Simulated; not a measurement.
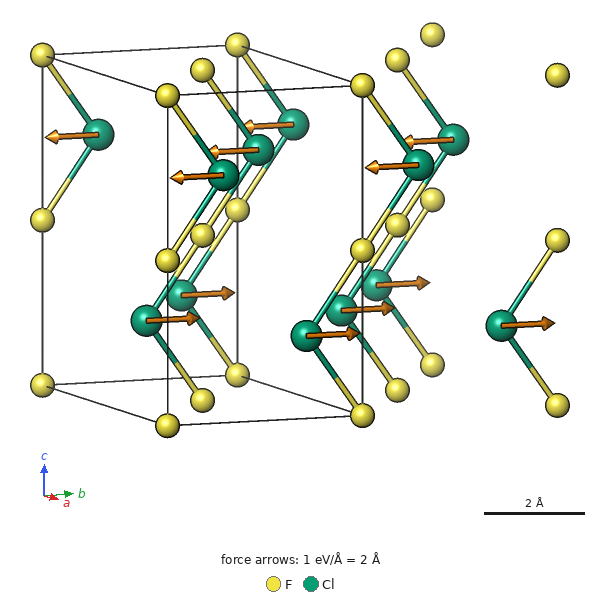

A changed version of a symmetric starting cell of ClF (made from another compound by putting F in place of Br), with the computed forces as orange arrows. Besides, all lengths are scaled by +3.0 % (volume +9.3 %). The picture is a ball-and-stick view of the conventional cell (2 times the calculation's cell), repeated 1 × 2 × 1 with one cell outlined, seen slightly off an axis. Lengths and directions refer to the drawn axes.

Method: DFT PBE, scalar-relativistic, plane waves, PAW. Set-up: plane-wave cutoff 420 eV; k-point mesh 8 × 8 × 4; occupations gaussian; smearing width 0.02 eV; no spin polarisation.

Describe the distortion and the response.

The atoms keep their fractional coordinates. No relaxation follows. The starting cell wasn't computed here and needn't be at equilibrium, so the pressure needn't be due to the change alone. Near-neighbour distances before and after: Cl–F 2.000 → 2.060 Å. The space group stays Cmcm (No. 63). The pressure is −1.9 GPa (not all of it need come from the change, since the unchanged cell can be under pressure at this level too). The principal stresses (compression positive) are 0.4 GPa along a, −1.9 GPa along b, −4.2 GPa along c. The largest forces, 0.59 eV/Å, act on 2 Cl atoms of the calculation's cell.

The PBE single point behind this (4 atoms in its input) took 12 s (wall time) on one thread (processor not recorded). Command: `dft run input.yaml --threads 1 --pin off --max-ram 1331MiB --backend cpu --events-out ev --progress --plain --runs-dir out`. The program was a development build.
